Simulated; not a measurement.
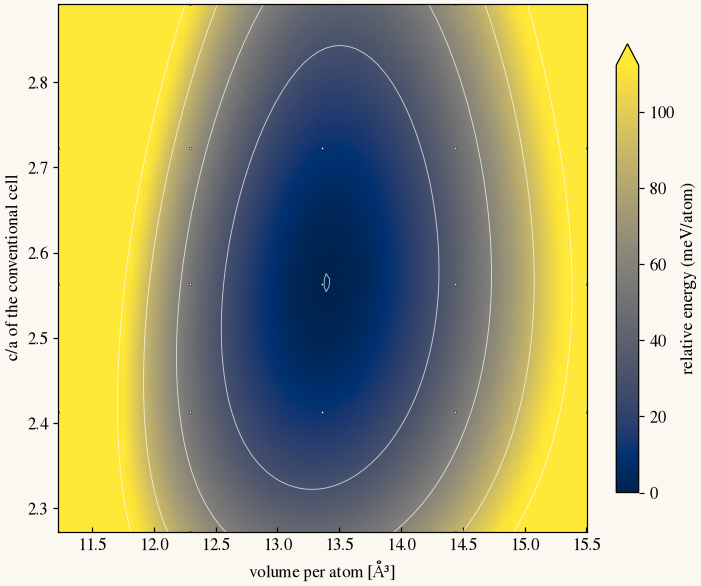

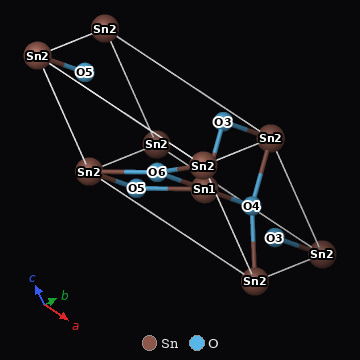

Energy landscape of SnO₂ (I4_1/amd, No. 141; 6 atoms in the cell). The energy is mapped over volume and the cell's shape. The first coordinate is: volume per atom; the second: c/a of the conventional cell. Relaxed at each point: the atoms inside the fixed cell. Grid: 5 × 5 points. Points are written as (first, second). All energies are given in meV/atom relative to the lowest grid point. Theory: DFT LDA, scalar-relativistic, plane waves, PAW. Settings: cutoff 520 eV, k-mesh 10×10×10, gaussian smearing 0.05 eV, no spin polarisation.

The picture shows a smooth colour map with a few white contour lines, dots at the grid points, one colour for all values above the top of the scale. Between grid points the surface is interpolated. The second picture is the structure at the lowest point

Where are the wells?

Answer. The lowest grid point is at (13.36 Å³, 2.563). No other kind of well shows on this grid. The highest grid point, (11.23 Å³, 2.892), lies 351 meV/atom above the lowest. Round the minimum the two coordinates are weakly coupled (coupling −0.13 in units of the two stiffnesses).

Grid values (meV/atom):

| c/a of the conventional cell ↓, volume per atom → | 11.23 | 12.29 | 13.36 | 14.43 | 15.50 |
| --- | --- | --- | --- | --- | --- |
| 2.892 | 351 | 114 | 41 | 72 | 168 |
| 2.722 | 292 | 74 | 11 | 46 | 143 |
| 2.563 | 248 | 52 | 0 | 38 | 132 |
| 2.413 | 223 | 52 | 11 | 51 | 140 |
| 2.272 | 220 | 76 | 45 | 86 | 170 |

The input of one point:

```yaml
crystal:
  lattice:
    - [-1.984951633, 1.984951633, 5.0876986906]
    - [1.984951633, -1.984951633, 5.0876986906]
    - [1.984951633, 1.984951633, -5.0876986906]
  atoms:
    - { symbol: Sn, position: [0.75, 0.25, 0.5] }
    - { symbol: Sn, position: [0.0, 0.0, 0.0] }
    - { symbol: O, position: [0.7970017034, 0.7970017034, 0.0] }
    - { symbol: O, position: [0.9529982966, 0.4529982966, 0.5] }
    - { symbol: O, position: [0.2029982966, 0.2029982966, 0.0] }
    - { symbol: O, position: [0.5470017034, 0.0470017034, 0.5] }
basis:
  ecutwfc: 520.0
kpoints:
  mp_grid: { grid: [10, 10, 10] }
hamiltonian:
  xc: lda
  pseudopotentials: { kind: paw, paw: { folder: soft_1 } }
scf:
  occupations: { method: gaussian, width: 0.05 }
output:
  forces: true
  stress: true
  eigenvalues: true
relax:
  adjacent_minimum: "off"
  f_tol: 0.01
  max_steps: 30
```

Each point was launched as `dft run input.yaml --threads 2 --pin off --max-ram 4096MiB --backend cpu --events-out ev --progress --plain --runs-dir out`. Time for the 25 points that were run: 17 min on 2 threads of Arm Neoverse V1, on a shared host.
